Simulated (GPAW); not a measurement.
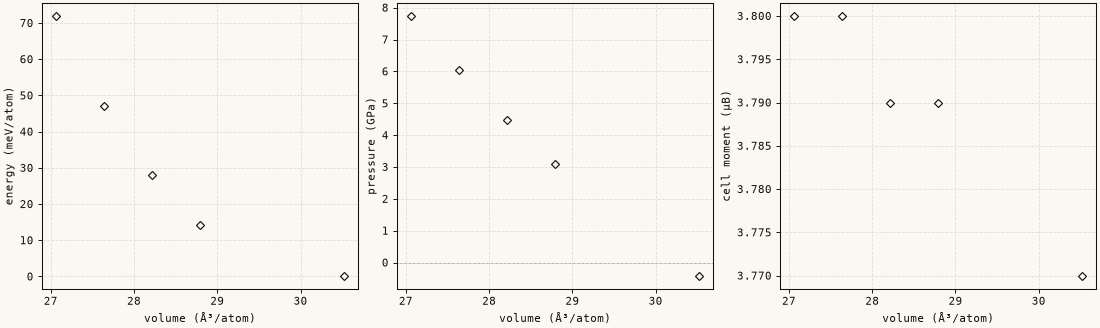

Plotted: energy, pressure and cell moment against volume for HoSb, space group Fm-3m (No. 225).

Cell as given: a = 4.335 Å, b = 4.335 Å, c = 4.335 Å, α = 60.00°, β = 60.00°, γ = 60.00°; 2 atoms.

Computed with GPAW 26.7.0: PAW DFT in plane waves, on a grid or in atomic orbitals, collinear spins; energies at scaled volumes of the given cell, shape and fractions fixed, counted from the fit's minimum, third-order Birch-Murnaghan fit. Level: rSCAN, collinear spin.

k mesh 5×5×5; occupations Fermi–Dirac; smearing width 0.05 eV; potentials GPAW PAW data sets (gpaw data 1.2.1); wave cutoff 800 eV; program settings basis pw.

The points at volume 29.37 Å³/atom and 29.95 Å³/atom are left out of the plot. What values does the calculation give there?

```json
{"volume (Å³/atom)": "29.37", "energy (meV/atom)": "5.31", "pressure (GPa)": "1.80", "cell moment (μB)": "3.78"}
{"volume (Å³/atom)": "29.95", "energy (meV/atom)": "0.78", "pressure (GPa)": "0.64", "cell moment (μB)": "3.78"}
```

Keep in mind: compensation charges of f shells cut short; the fit and the printed pressures may not fully agree, or the minimum may lie near the end of the range; may lie on a higher state.

Run time: the rSCAN equation of state behind this (2 atoms in its input) took 12 min of wall time on one thread of Intel Xeon 6975P-C (Granite Rapids). The host was shared with other jobs.
